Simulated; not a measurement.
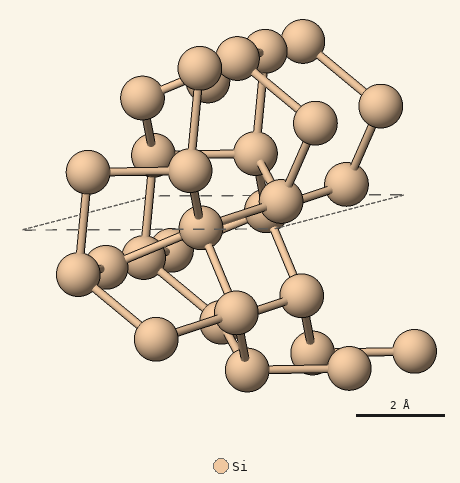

Crystalline Si (R-3): the crystal is pulled apart rigidly along the normal of the (1 1 0) plane of the conventional cell, at a cut between a plane of Si below and one of Si above, 0.50 Å apart. One cut stands in each cell, which starts 9.4 Å high; nothing is relaxed, and the dashed outline marks the cut. The picture shows the perfect crystal around the cut (dashed). Style: ball-and-stick. Shown: the layers on both sides of the cut, from the side, nearly along the cut plane.

Theory: DFT r2SCAN, scalar-relativistic, plane waves, PAW. (plane-wave cutoff 500 eV; k-point mesh 7 × 7 × 4; occupations gaussian; smearing width 0.15 eV; no spin polarisation). Energies (free energies at the smearing named) are counted from the relaxed crystal.

Input file:
```yaml
crystal:
  lattice:
    - [4.7155229196, -2.722508427, -1.8887253244]
    - [0.0, 0.0, -5.6661759732]
    - [4.7155229196, 8.1675252811, 0.0]
  atoms:
    - { symbol: Si, position: [0.0527411835, 0.2331349598, 0.2492841929] }
    - { symbol: Si, position: [0.5527411835, 0.7331349598, 0.7492841929] }
    - { symbol: Si, position: [0.9472588165, 0.7668650402, 0.7507158071] }
    - { symbol: Si, position: [0.4472588165, 0.2668650402, 0.2507158071] }
    - { symbol: Si, position: [0.5, 0.7875785375, 0.5] }
    - { symbol: Si, position: [0.0, 0.2875785375, 1.0] }
    - { symbol: Si, position: [0.6524443024, 0.8651365449, 0.1510126882] }
    - { symbol: Si, position: [0.1524443024, 0.3651365449, 0.6510126882] }
    - { symbol: Si, position: [0.900296881, 0.1158523521, 0.5982715047] }
    - { symbol: Si, position: [0.400296881, 0.6158523521, 0.0982715047] }
    - { symbol: Si, position: [0.3475556976, 0.1348634551, 0.8489873118] }
    - { symbol: Si, position: [0.8475556976, 0.6348634551, 0.3489873118] }
    - { symbol: Si, position: [0.5, 0.2124214625, 0.5] }
    - { symbol: Si, position: [0.0, 0.7124214625, 1.0] }
    - { symbol: Si, position: [0.099703119, 0.8841476479, 0.4017284953] }
    - { symbol: Si, position: [0.599703119, 0.3841476479, 0.9017284953] }
basis:
  ecutwfc: 500
kpoints:
  mp_grid: { grid: [7, 7, 4] }
hamiltonian:
  xc: r2scan
scf:
  occupations: { method: gaussian, width: 0.15 }
output:
  forces: true
  stress: true
  eigenvalues: true
  write_density: true
  write_potential: true
  elf: true
  volumetric_format: npy
```

Launched with:
```bash
dft run input.yaml --threads 2 --pin off --max-ram 5120MiB --backend cpu --events-out ev --progress --plain --runs-dir out
```

> Predict the energy profile (the opening: 0.00, 0.50, 1.00, 2.00, 3.00 Å).

```tsv
opening (Å)	ΔE per area (J/m²)
0.00	0.000
0.50	0.751
1.00	2.081
2.00	3.684
3.00	4.042
```

At the widest opening, 3.00 Å, the energy has risen by 4.042 J/m², and it is still rising, so the work of separation is somewhat larger. The steepest rise lies between 0.50 Å and 1.00 Å, with a mean traction of about 27 GPa. The band gap on the mesh, 0.16 eV in the reference, closes at 0.50 Å, 1.00 Å, 2.00 Å, 3.00 Å.

Cost: 5 of the runs behind this (r2SCAN single point; inputs of 16 atoms) took 2.1 to 3.4 min of wall time each (median 2.7 min), on 2 threads of Arm Neoverse V1. The hosts were shared, and the program was a development build.
